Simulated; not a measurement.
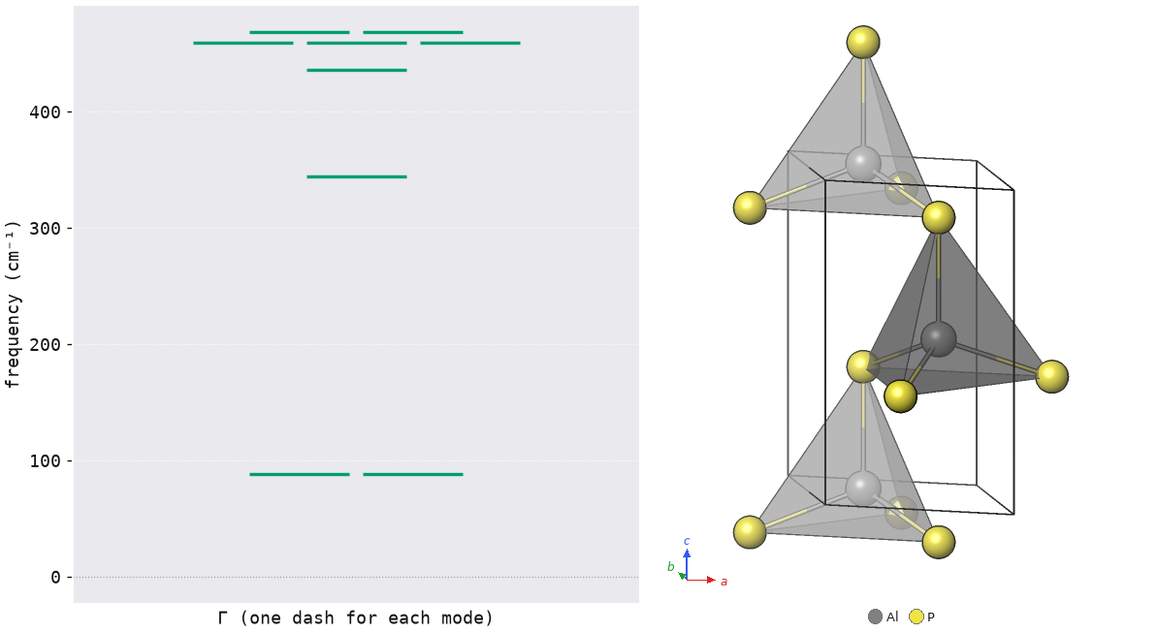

Figure. Zone-centre optical phonon frequencies (the three acoustic modes are left out) for AlP, space group P6_3mc (No. 186). The conventional cell is drawn beside the plot.

No frequency is imaginary, so the structure is stable to these displacements (zone-boundary modes weren't tested here). The highest mode lies at 468.8 cm⁻¹ (without the field of polar modes). The optical modes lie at 88.5 (×2), 344.0, 436.2, 459.3 (×2), 463.8, 468.8 (×2) cm⁻¹.

Method: harmonic phonon frequencies at the zone centre with atoms at rest in the given cell, without the long-range term of polar modes, the three translations left out, imaginary frequencies are negative; plane waves with PAW datasets, Γ-centred k mesh. Level: PBE, no spin polarisation.

wave cutoff 420 eV; k mesh 12×12×6; occupations fixed; pressure 8 GPa; phonon method linear response.

The given structure:
```
CELL_PARAMETERS angstrom
3.78205 0.00000 0.00000
-1.89102 3.27535 0.00000
0.00000 0.00000 6.21456
ATOMIC_POSITIONS crystal
Al 0.33333 0.66667 0.00026
Al 0.66667 0.33333 0.50026
P 0.33333 0.66667 0.37474
P 0.66667 0.33333 0.87474
```

Input of the run:
```
crystal:
  lattice:
    - [3.7820474478, 0.0, 0.0]
    - [-1.8910237239, 3.2753491681, 0.0]
    - [0.0, 0.0, 6.2145617294]
  atoms:
    - { symbol: Al, position: [0.3333333333, 0.6666666667, 0.0002574478] }
    - { symbol: Al, position: [0.6666666667, 0.3333333333, 0.5002574478] }
    - { symbol: P, position: [0.3333333333, 0.6666666667, 0.3747425522] }
    - { symbol: P, position: [0.6666666667, 0.3333333333, 0.8747425522] }
basis:
  ecutwfc: 420
kpoints:
  mp_grid: { grid: [12, 12, 6] }
hamiltonian:
  xc: pbe
scf:
  occupations: { method: fixed }
output:
  eigenvalues: true
phonons:
  method: dfpt
  dielectric: true
  rigid_motions: translations
  eigenvectors: true
```

Launched with:
```bash
dft run input.yaml --threads 1 --pin off --max-ram 3072MiB --backend cpu --events-out ev --progress --plain --runs-dir out
```

Cost: the PBE phonon run behind this took 3.8 min of wall time on one thread of Arm Neoverse V1, with a peak memory of 1.1 GiB. The host was shared with other jobs. The program was a development build.
